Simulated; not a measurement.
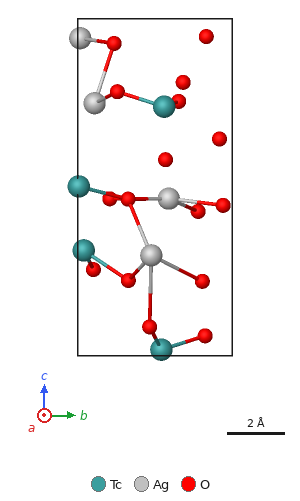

Starting frame of a dynamics run of a 24-atom cell of TcAgO4. It starts from the last geometry of an earlier run, with fresh velocities. Style: ball-and-stick. Shown: the simulation cell, along the a axis. Bonds to atoms that aren't drawn are left out.

Computed with DFT PBE, scalar-relativistic, plane waves, PAW.

Input
```yaml
accuracy: low
crystal:
  lattice:
    - [5.459678, 0.0, 0.0]
    - [0.0, 5.459678, 0.0]
    - [0.0, 0.0, 11.886059]
  atoms:
    - { symbol: Tc, position: [-0.05141789, 0.00303553, 0.49841043] }
    - { symbol: Tc, position: [0.46868688, 0.03510104, 0.3085297] }
    - { symbol: Ag, position: [0.06905107, 0.01235304, -0.06148743] }
    - { symbol: Ag, position: [-0.00466833, 0.47178045, 0.29384846] }
    - { symbol: O, position: [0.17884064, 0.2034166, 0.4616368] }
    - { symbol: O, position: [0.6593884, 0.8017151, 0.2167153] }
    - { symbol: O, position: [0.16846062, 0.09774368, 0.25164581] }
    - { symbol: O, position: [0.45630339, 0.23119281, 0.92287357] }
    - { symbol: O, position: [0.61822768, 0.3238253, 0.21921208] }
    - { symbol: O, position: [0.0994389, 0.9125294, 0.63925638] }
    - { symbol: O, position: [0.28998117, 0.81975592, 0.05483466] }
    - { symbol: O, position: [0.63997414, 0.93609737, 0.44225567] }
    - { symbol: Tc, position: [0.47029995, 0.53703434, 0.01379897] }
    - { symbol: Tc, position: [-0.03729758, 0.55492816, 0.73521139] }
    - { symbol: Ag, position: [0.50658703, 0.58457991, 0.46223869] }
    - { symbol: Ag, position: [0.52159982, 0.10536099, 0.74544093] }
    - { symbol: O, position: [0.56364458, 0.82706903, 0.94332217] }
    - { symbol: O, position: [0.00887354, 0.56386464, 0.57772905] }
    - { symbol: O, position: [0.67916981, 0.6488792, 0.75090398] }
    - { symbol: O, position: [1.09637574, 0.77447636, 0.42420659] }
    - { symbol: O, position: [0.22429462, 0.67781252, 0.80742819] }
    - { symbol: O, position: [0.74063582, 0.46110542, 0.08143876] }
    - { symbol: O, position: [0.75873332, 0.32166203, 0.46073684] }
    - { symbol: O, position: [0.92374773, 0.25246837, 0.77964428] }
basis:
  ecutwfc: 600.0
kpoints:
  mp_grid: { grid: [2, 2, 1] }
hamiltonian:
  xc: pbe
scf:
  occupations: { method: fermi_dirac, width: 0.36 }
  lower_state_search: "off"
md:
  timestep: 0.75
  n_steps: 209
  ensemble: nvt_langevin
  temperature: 3360.0
  initial_velocities: maxwell_boltzmann
  seed: 879871
  friction: 0.02
  temperature_schedule:
    - { n_steps: 157, end_temperature: 300.0 }
    - { n_steps: 52, end_temperature: 300.0 }
```

Command:
```bash
dft run input.yaml --threads 2 --pin off --max-ram 5120MiB --backend cpu --events-out ev --progress --plain --runs-dir out
```

**What does the trajectory do?**

Under the programmed temperature the kinetic temperature goes from 3309 K (first eighth) to 1049 K (last eighth), with a peak of 4442 K. That is well off the final set point of 300 K. The potential energy in the second half lies on average 336 meV per atom below the first frame. In the second half of the run the atoms are, in the root-mean-square, this far from where they began (common drift taken out): O 0.92 Å, Ag 0.57 Å, Tc 0.34 Å. The run lasts only 157 fs, too short to tell vibration from diffusion.

Along the run (each row but the first and the last is the mean over the interval that it begins):

```csv
time (fs),potential energy (meV/atom),T (K)
0.0,0.0,3220
19.5,-124.2,3692
39.0,-137.4,2794
58.5,-222.8,2785
78.0,-269.3,2365
97.5,-289.7,1657
117.0,-354.1,1366
136.5,-418.7,1071
156.0,-431.5,956
```

The paths of the atoms:

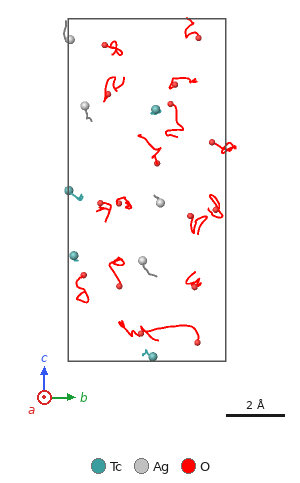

Limits of the set-up: the program's low-accuracy preset was used.

Cost: 27 min on 2 threads of Arm Neoverse V2, on a shared host, peak memory 1.4 GiB.
